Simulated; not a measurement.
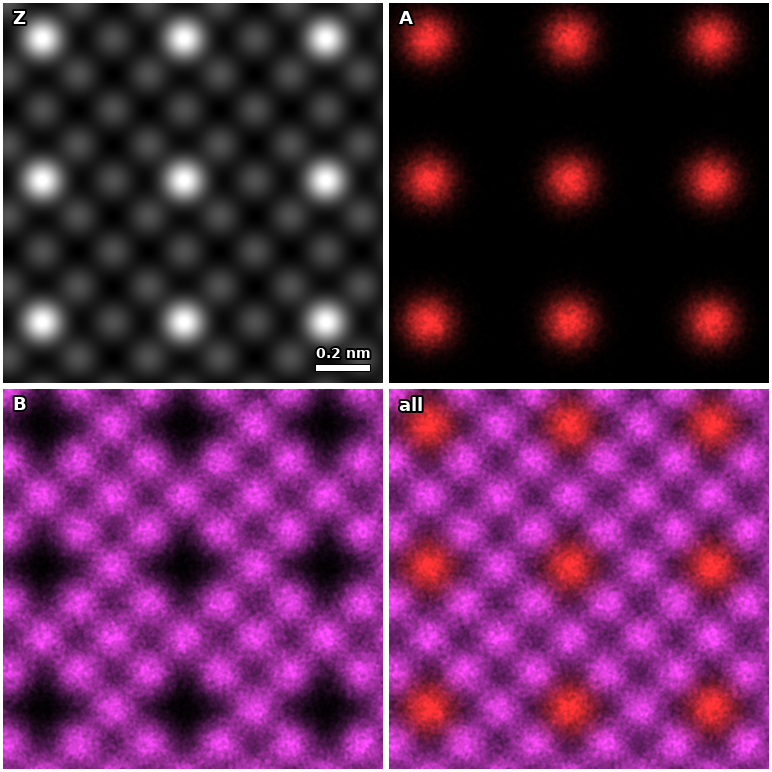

Si7Ge (P-43m, No. 215) along [001]. Panel Z: The image is simulated as a sum over atoms of Z^1.7, blurred by a 1.17 Å probe (no channelling). The probe carries 15 % of its weight in a tail 2.5 times as wide. The display is stretched by a gamma of 0.8; percentages refer to the linear signal. The other panels are simulated element maps (the number of atoms of one element along the beam, blurred by 1.5 Å, with counting noise; each on its own scale, no channelling); the last overlays them. Atomic positions: the geometry relaxed with DFT PBE+D3(BJ), scalar-relativistic, plane waves, PAW.

Space group P-43m (No. 215). a = 5.451 Å, b = 5.451 Å, c = 5.451 Å, α = 90.00°, β = 90.00°, γ = 90.00°
```json
{"atom": "Si", "site": "4e", "symmetry": ".3m", "x": "0.2529", "y": "0.2529", "z": "0.2529"}
{"atom": "Si", "site": "3c", "symmetry": "-42.m", "x": "0.0000", "y": "0.5000", "z": "0.5000"}
{"atom": "Ge", "site": "1a", "symmetry": "-43m", "x": "0.0000", "y": "0.0000", "z": "0.0000"}
```

Which element does each lettered map show?

A: Ge, B: Si. The projected cell (5.45 × 5.45 Å, 90°) holds 8 columns: 7 of Si and 1 of Ge. No column is shared by two of the mapped elements.

Run time: the PBE+D3(BJ) cell relaxation behind this (8 atoms in its input) needed 62 s of wall time on one thread of Arm Neoverse V2, with a peak memory of 0.44 GiB. Launch command: `dft run input.yaml --threads 1 --pin off --max-ram 2048MiB --backend cpu --events-out ev --progress --plain --runs-dir out`. The host was shared with other jobs. The program was a development build.
